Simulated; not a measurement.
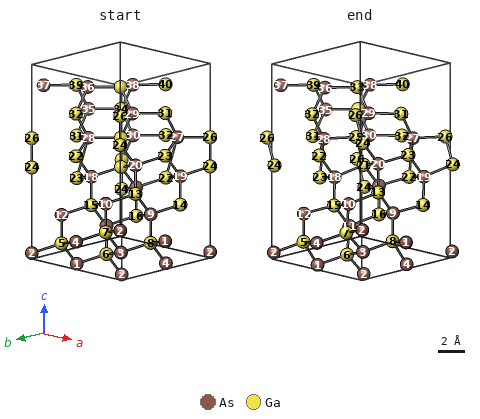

The structure of an interface cell of composition GaAs before (left) and after (right) a relaxation, at one scale.

A ball-and-stick model of the cell of the calculation, seen from a free direction.

Case: film shifted by (0.5, 0.5) in the plane.

The calculation used DFT LDA, scalar-relativistic, plane waves, PAW.

The input:
```yaml
crystal:
  lattice:
    - [7.9243782386, 0.0, 0.0]
    - [-3.9621891193, 6.8627128638, 0.0]
    - [0.0, 0.0, 16.5351589536]
  atoms:
    - { symbol: As, position: [0.5, 1.0, 0.0302385965] }
    - { symbol: As, position: [1.0, 1.0, 0.0302385965] }
    - { symbol: As, position: [0.5, 0.5, 0.0302385965] }
    - { symbol: As, position: [1.0, 0.5, 0.0302385965] }
    - { symbol: Ga, position: [0.1666666667, 0.8333333333, 0.079151248] }
    - { symbol: Ga, position: [0.6666666667, 0.8333333333, 0.079151248] }
    - { symbol: Ga, position: [0.1666666667, 0.3333333333, 0.079151248] }
    - { symbol: Ga, position: [0.6666666667, 0.3333333333, 0.079151248] }
    - { symbol: As, position: [0.6666666667, 1.3333333333, 0.2258892025] }
    - { symbol: As, position: [1.1666666667, 1.3333333333, 0.2258892025] }
    - { symbol: As, position: [0.6666666667, 0.8333333333, 0.2258892025] }
    - { symbol: As, position: [1.1666666667, 0.8333333333, 0.2258892025] }
    - { symbol: Ga, position: [0.3333333333, 1.1666666667, 0.274801854] }
    - { symbol: Ga, position: [0.8333333333, 1.1666666667, 0.274801854] }
    - { symbol: Ga, position: [0.3333333333, 0.6666666667, 0.274801854] }
    - { symbol: Ga, position: [0.8333333333, 0.6666666667, 0.274801854] }
    - { symbol: As, position: [0.8333333333, 1.6666666667, 0.4215398084] }
    - { symbol: As, position: [1.3333333333, 1.6666666667, 0.4215398084] }
    - { symbol: As, position: [0.8333333333, 1.1666666667, 0.4215398084] }
    - { symbol: As, position: [1.3333333333, 1.1666666667, 0.4215398084] }
    - { symbol: Ga, position: [0.5, 1.5, 0.4704524599] }
    - { symbol: Ga, position: [1.0, 1.5, 0.4704524599] }
    - { symbol: Ga, position: [0.5, 1.0, 0.4704524599] }
    - { symbol: Ga, position: [1.0, 1.0, 0.4704524599] }
    - { symbol: Ga, position: [1.5, 1.5, 0.6210406706] }
    - { symbol: Ga, position: [1.0, 1.0, 0.6210406706] }
    - { symbol: As, position: [0.8158854971, 1.1841025263, 0.6221068256] }
    - { symbol: As, position: [1.3158854971, 0.6841025263, 0.6221068256] }
    - { symbol: As, position: [1.3158890201, 1.1841060493, 0.6885786511] }
    - { symbol: As, position: [0.8158890201, 0.6841060493, 0.6885786511] }
    - { symbol: Ga, position: [1.4999915464, 0.9999915464, 0.6896448062] }
    - { symbol: Ga, position: [0.9999915464, 1.4999915464, 0.6896448062] }
    - { symbol: Ga, position: [1.2499785271, 1.2499785271, 0.8255607766] }
    - { symbol: Ga, position: [0.7499785271, 0.7499785271, 0.8255607766] }
    - { symbol: As, position: [0.5658640241, 0.9340810534, 0.8266269316] }
    - { symbol: As, position: [1.0658640241, 0.4340810534, 0.8266269316] }
    - { symbol: As, position: [1.0658675471, 0.9340845764, 0.8930987572] }
    - { symbol: As, position: [0.5658675471, 0.4340845764, 0.8930987572] }
    - { symbol: Ga, position: [1.2499700735, 0.7499700735, 0.8941649122] }
    - { symbol: Ga, position: [0.7499700735, 1.2499700735, 0.8941649122] }
basis:
  ecutwfc: 420
kpoints:
  mp_grid: { grid: [6, 6, 2] }
hamiltonian:
  xc: lda
scf:
  occupations: { method: gaussian, width: 0.05 }
output:
  forces: true
  stress: true
  eigenvalues: true
  populations: true
  write_density: true
  write_potential: true
  elf: true
  volumetric_format: npy
relax:
  adjacent_minimum: "off"
  f_tol: 0.02
  max_steps: 70
  cell: { fix: [a, b, gamma, alpha, beta], stress_tol: 0.15 }
```

Command:
```bash
dft run input.yaml --threads 8 --pin off --max-ram 20480MiB --backend cpu --events-out ev --progress --plain --runs-dir out
```

Question: What changed between the two?

Answer: The run was cut off at its time limit before it had confirmed the relaxation, so the last structure need not be the relaxed one. Over 2 geometry steps the energy falls by 0.937 eV per cell of the calculation. The largest force component goes from 0.77 to 0.2 eV/Å. Pressure: −0.88 GPa at the start and −1.59 GPa at the end. The largest moves relative to the cell, 0.37 Å, are those of As27 and As28. As28 goes roughly along [−3 2 −1]. By element the largest moves are As 0.37 Å, Ga 0.36 Å. Cell: a = b unchanged at 7.924 Å, c 16.535 → 16.583 Å (+0.3 %). Volume +0.3 %. Among the contacts that change: Ga22–As28 3.321 → 3.027 Å, Ga22–As27 3.321 → 3.123 Å, Ga21–Ga25 2.490 → 2.429 Å, As18–Ga22 2.426 → 2.471 Å. Bond angles that change, for instance: Ga8–As3–As38 87.7° → 98.6°, Ga24–Ga26–As27 90.4° → 100.7°, As2–As37–Ga39 111.3° → 102.5°. The run took 29 min on 8 threads of Arm Neoverse V2 (shared host), peak memory 14 GiB.
